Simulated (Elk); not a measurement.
## Sn: 7 runs along one coordinate

System: Sn (1 atom in the cell).
Method: Kohn-Sham DFT of a periodic cell, PBEsol, APW+lo converged, no spin polarisation (Elk 11.2.3 (patched build)).

The 7 runs differ only in the geometry, by an even scaling of the cell at fixed fractional positions. The structure derives from a Materials Project entry.

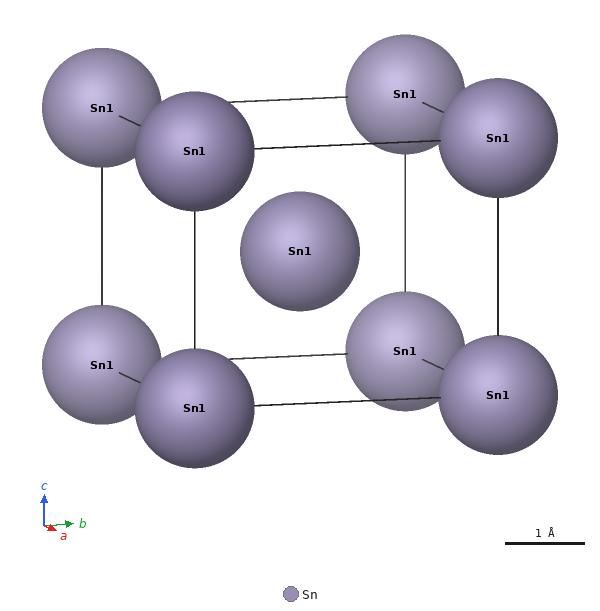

Figure 1. The structure of run 4 (spheres-only view of the cell 2 times as large as that of the calculation, set on its symmetry axes, seen slightly off an axis; atoms are numbered from 1 in the order of the input). An atom can appear more than once, as a periodic image.

**Input of run 4**
```
tasks
  0

xctype
  22

rgkmax
  10.0

gmaxvr
  20.0

lmaxapw
  10

lmaxo
  10

nrmtscf
  1.5

nxlo
  2

lorbcnd
  .true.

nempty
  8

epspot
  1e-06

epsengy
  1e-05

maxscl
  120

stype
  3

swidth
  0.001837466

tforce
  .true.

sppath
  './'

avec
  -3.83461224178 3.83461224178 3.13838153908
  3.83461224178 -3.83461224178 3.13838153908
  3.83461224178 3.83461224178 -3.13838153908

atoms
  1
  'Sn.in'
  1
  0.0000000000 0.0000000000 0.0000000000   0.000 0.000 0.000

ngridk
  10 10 10
```

Command:
```bash
OMP_NUM_THREADS=2 elk
```

Lattice vectors (Å) and fractional positions of run 4:
```
  -2.029189    2.029189    1.660760
   2.029189   -2.029189    1.660760
   2.029189    2.029189   -1.660760
Sn  0.000000  0.000000  0.000000
```

Run 2 has the same physical settings and fractional positions; its lattice vectors (Å) are:
```
  -2.001765    2.001765    1.638315
   2.001765   -2.001765    1.638315
   2.001765    2.001765   -1.638315
```

**Results, with one run withheld**

| run | volume per atom (Å³) | free energy per atom, from the lowest run given (meV) |
| --- | --- | --- |
| 1 | 25.712 | 0.93 |
| 2 | 26.259 | ? |
| 3 | 26.806 | 0.00 |
| 4 | 27.353 | 4.99 |
| 5 | 27.901 | 13.08 |
| 6 | 28.448 | 23.84 |
| 7 | 28.995 | 37.03 |

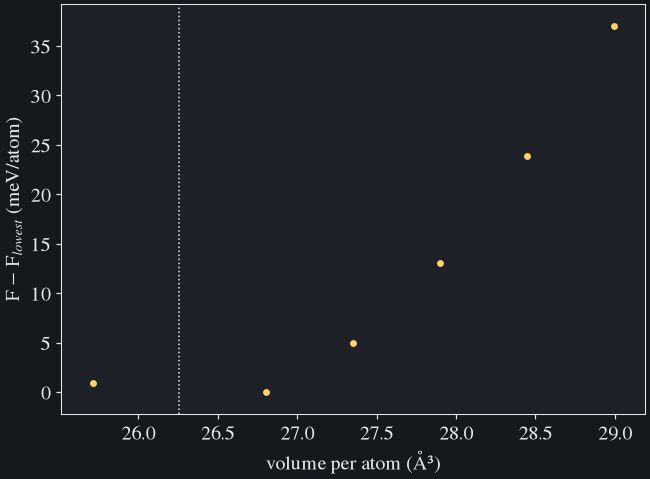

Figure 2. Free energy per atom of the runs given; the dotted line marks run 2.

What should run 2 give?

A cubic polynomial in V^(−2/3) (the Birch–Murnaghan form), fitted to the 6 runs given, misses them by at most 0.01 meV per atom. With x = V^(−2/3) − 0.10976 Å⁻², it reads F = 6.8718 − 5084.6 x + 7.5877e+05 x² + 3.3927e+06 x³ (meV per atom). At run 2 it gives −1.50 meV per atom, and the run itself gives −1.54. The fit has its minimum at 26.312 Å³ per atom, where V d²F/dV² gives 54.8 GPa. Cell shape and fractional positions are held, so this is the stiffness under even scaling; the relaxed bulk modulus wasn't computed.

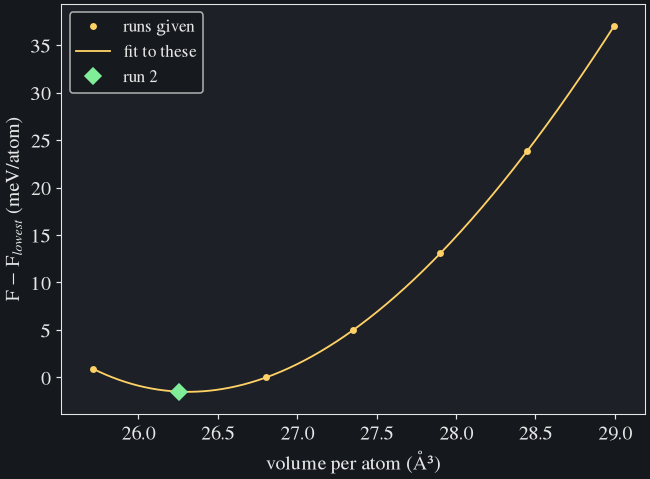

Figure 3. The fit and the withheld run.

**End of the output (run 2)**
```
[...]
 Madelung                    :     -7507.6434401102
 xc potential                :     -213.75957894097
 exchange                    :     -159.53180925410
 correlation                 :     -3.0533797387018
 electron entropic           :    -0.14967093806398E-03
 total energy                :     -6176.3499365620



Charges :
 core                        :    30.00000000
 valence                     :    20.00000000
 interstitial                :    1.922639068
 muffin-tins (core leakage)
  species : 1 (Sn)
   atom 1                    :    48.07736093     (  0.6560561828E-04)
 total in muffin-tins        :    48.07736093
 total calculated charge     :    49.99993466
 total charge                :    50.00000000
 error                       :   0.6533585253E-04

┌──────────────────────────────┐
│ Self-consistent loop stopped │
└──────────────────────────────┘

Wrote STATE.OUT

Warning : forces can be off the total's slope at a low rgkmax or by a GGA

Forces :
 species :    1 (Sn)
  atom :    1
   Hellmann-Feynman          :     0.00000000    0.00000000    0.00000000
   IBS                       :     0.00000000    0.00000000   -0.00000000
   total force               :     0.00000000    0.00000000    0.00000000
   total magnitude           :     0.00000000
```

The program warns: forces can be off the total's slope: 2 to 8 per cent in diamond at rgkmax 7 and under, 4e-4 Ha/bohr in iron by PBE: check them with a larger rgkmax.

Timing: 7 timed runs behind this (PBEsol equation of state) needed 35 to 44 s of wall time each (median 42 s), on 2 threads of Arm Neoverse V1 or Arm Neoverse V2. The hosts were shared with other jobs.
